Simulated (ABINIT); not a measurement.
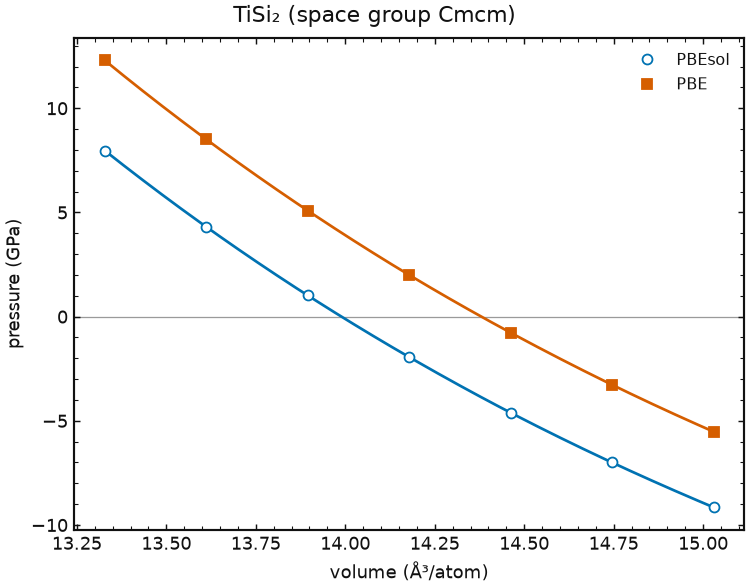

The plot gives the computed pressure against volume, with one curve for each functional, for TiSi₂ (space group Cmcm).

Computed with ABINIT 10.8.3: plane-wave DFT, no spin polarisation; energies at scaled volumes of the given cell, shape and fractions fixed, counted from the fit's minimum, third-order Birch-Murnaghan fit. All runs: no spin polarisation.

- k mesh: 8×8×8
- occupations: Fermi–Dirac
- smearing width: 0.05 eV
- potentials: JTH PAW PBE v2.0
- wave cutoff: 408.2 eV

The numbers behind the figure:

PBEsol:
```csv
volume (Å³/atom),pressure (GPa)
13.33,7.97
13.61,4.31
13.89,1.02
14.18,-1.94
14.46,-4.61
14.75,-7.00
15.03,-9.15
```

PBE:
```csv
volume (Å³/atom),pressure (GPa)
13.33,12.30
13.61,8.51
13.89,5.09
14.18,2.00
14.46,-0.77
14.75,-3.27
15.03,-5.52
```

Limits of the calculation: pressures at fixed basis lie under the slope of the energies; the atomic fractions, and in a volume scan the shape, are frozen while scaling, which makes layered, chain and framework solids too stiff.

Wall time of the runs with 6 atoms in the input: PBE equation of state, 18 min on 4 MPI ranks of Arm Neoverse V2; PBEsol equation of state, 45 min on one thread of Intel Xeon Platinum 8375C (Ice Lake). The times give a sense of scale, and aren't a controlled comparison. The hosts were shared with other jobs, which can slow a run.
